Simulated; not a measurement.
System: Ba2TaBiO6, space group C2/m (No. 12), 10 atoms in the primitive cell, relaxed with r2SCAN.

```cif
data_structure
_symmetry_space_group_name_H-M 'C2/m'
_symmetry_Int_Tables_number 12
_cell_length_a 10.4614
_cell_length_b 6.0457
_cell_length_c 6.1092
_cell_angle_alpha 90.000
_cell_angle_beta 125.284
_cell_angle_gamma 90.000
_cell_volume 315.40
loop_
_atom_site_label
_atom_site_type_symbol
_atom_site_symmetry_multiplicity
_atom_site_Wyckoff_symbol
_atom_site_fract_x
_atom_site_fract_y
_atom_site_fract_z
_atom_site_occupancy
Ba1 Ba 4 i 0.24884 0.00000 0.24419 1
Ta1 Ta 2 b 0.00000 0.50000 0.00000 1
Bi1 Bi 2 c 0.00000 0.00000 0.50000 1
O1 O 8 j 0.46524 0.76775 0.19264 1
O2 O 4 i 0.77121 0.50000 0.70720 1
```

Level of theory: PBE, built-in PAW set, no spin polarisation, no spin-orbit coupling, 6×6×6 k mesh, 420 eV cutoff.

What will the density of states look like?

There is a gap; over the k points computed it is 2.52 eV. Within the window shown, the tallest peak of the filled states lies 1.8 eV under the valence-band top, at about 13 states per eV and cell.

Spin-orbit coupling is left out, which matters for Bi and Ta. The cell is at 3 GPa in this functional. The cell comes from a database of computed structures, and whether it is the stable form of this composition wasn't checked.

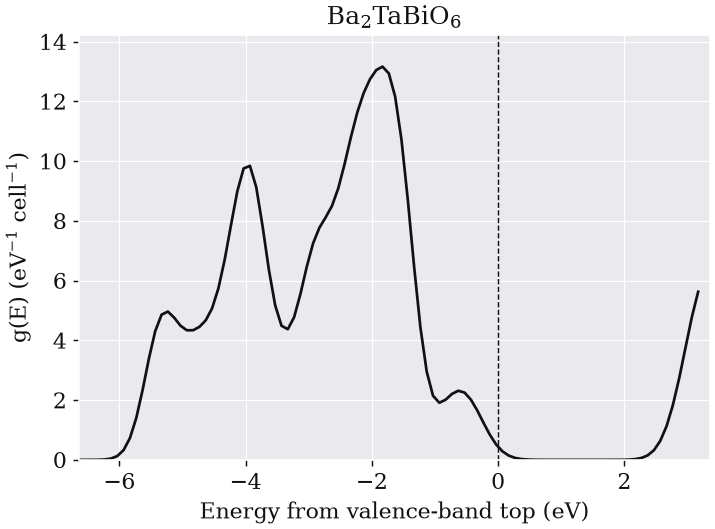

Density of states. Energies are counted from the top of the valence band. The DOS curve is built from the levels of the k mesh with Gaussians 0.55 eV wide, which also blur the band edges; ripples of that width can come from the mesh.

The PBE band structure behind this (10 atoms in its input) needed 18 s (wall time) on 2 threads of AMD EPYC 7R13 (Zen 3). Launch command: `dft run input.yaml --threads 2 --pin off --max-ram 18432MiB --backend cpu --events-out ev --progress --plain --runs-dir out`. The host was shared, so the time is rough. The program was a development build.
